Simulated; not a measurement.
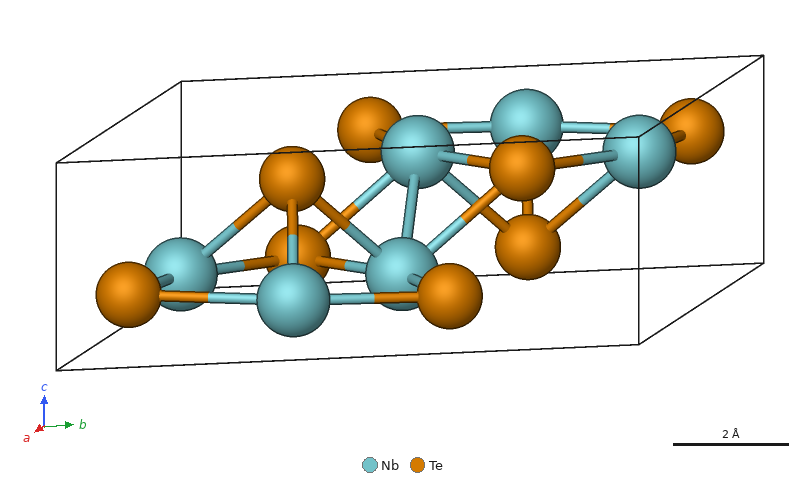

The crystal in a ball-and-stick representation, seen slightly off an axis. The edges of the conventional unit cell are marked.

The lattice constants are a = 10.671 Å, b = 10.671 Å, c = 3.647 Å, α = 90.00°, β = 90.00°, γ = 120.00°.

Pairs joined by sticks: Nb–Nb up to 3.02 Å, Nb–Te up to 3.49 Å (cut-off distances).

### What ratio of elements does the structure have?

Nb3Te4. The cell holds 6 Nb, 8 Te, counting shared atoms by their share.

### Identify the space group.

P6_3/m (No. 176), with Nb on 6h, Te on 6h and Te on 2c.

Provenance: a structure as deposited in the Crystallography Open Database. Earlier steps of the study may have refined or changed the cell and positions. A calculation with the program used it as input.

Timing: the PBE single point behind this (14 atoms in its input) took 15 s (wall time) on 4 threads of Intel Xeon Platinum 8259CL (Skylake/Cascade Lake), with a peak memory of 1.4 GiB. The host was shared with other jobs. The program was a development build.
